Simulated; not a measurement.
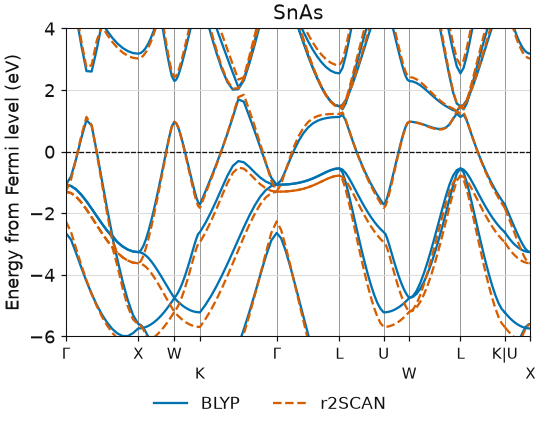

Band structures of rocksalt SnAs, space group Fm-3m, 2 atoms in the primitive cell (cubic a = 5.681 Å), by two methods on the same cell. Each is counted from its own Fermi level.

How do the methods compare?

Answer. Both give a metal. Levels within 1 eV of the Fermi level in either run differ by 0.11 eV on average and by 0.24 eV at most (between L and U). Filled levels 1 to 5 eV under it lie 0.28 eV deeper on average in r2SCAN than in BLYP.

Settings. BLYP: built-in PAW, no spin polarisation, no spin-orbit coupling, 8×8×8 k mesh, 420 eV cutoff, Fermi-Dirac smearing of 0.05 eV. r2SCAN: built-in PAW, no spin polarisation, no spin-orbit coupling, 8×8×8 k mesh, 500 eV cutoff, Fermi-Dirac smearing of 0.05 eV.

The cell is at 10 GPa in BLYP and 3 GPa in r2SCAN. Spin-orbit coupling is left out, which matters for Sn and As. The PAW data sets were made with another functional.

Wall time of the runs with 2 atoms in the input: BLYP band structure, 2 s on 2 threads of Arm Neoverse V2; r2SCAN band structure, 3.8 s on 2 threads of AMD EPYC 7R13 (Zen 3). Each time covers all that its run computed. The hosts were shared with other jobs. The program was a development build.
